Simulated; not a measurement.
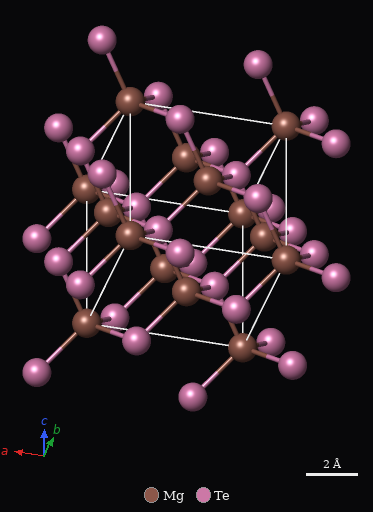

This is the input geometry for a relaxation of solid MgTe (set up in F-43m). Style: ball-and-stick. Shown: the conventional cell (4 times the calculation's cell), from a free direction. Lengths and directions refer to the drawn axes.

All numbers below come from DFT PBE+D3(BJ), scalar-relativistic, plane waves, PAW.

Input
```yaml
crystal:
  lattice:
    - [0.0, 3.23199892, 3.23199892]
    - [3.23199892, 0.0, 3.23199892]
    - [3.23199892, 3.23199892, 0.0]
  atoms:
    - { symbol: Mg, position: [0.0, 0.0, 0.0] }
    - { symbol: Te, position: [0.75, 0.75, 0.75] }
basis:
  ecutwfc: 420
kpoints:
  mp_grid: { grid: [8, 8, 8] }
hamiltonian:
  xc: pbe
  dispersion: d3bj
scf:
  occupations: { method: gaussian, width: 0.02 }
output:
  forces: true
  stress: true
  eigenvalues: true
relax:
  adjacent_minimum: "off"
  f_tol: 0.01
  max_steps: 80
  cell: { stress_tol: 0.05 }
```

Command:
```bash
dft run input.yaml --threads 1 --pin off --max-ram 2048MiB --backend cpu --events-out ev --progress --plain --runs-dir out
```

**Where does the relaxation end?**

Over 2 accepted moves (3 points after the start) the energy falls by 2.3 meV per atom. All forces vanish by symmetry, so only the cell relaxes. The pressure goes from −0.88 to −0.01 GPa. The SCF was repeated once at an unchanged geometry on a basis and grid sized afresh for the cell, which shifted the energy by 0.1 meV per atom at most. No atom moves by more than 0.005 Å relative to the cell. The volume changes by −2.4 %, with a = b = c 6.464 → 6.412 Å (−0.8 %). Near-neighbour distances that change, for instance: Mg1–Te2 2.799 → 2.776 Å. The space group stays F-43m (No. 216). Cost: 17 s on 1 thread of Arm Neoverse V2, on a shared host, peak memory 0.41 GiB.
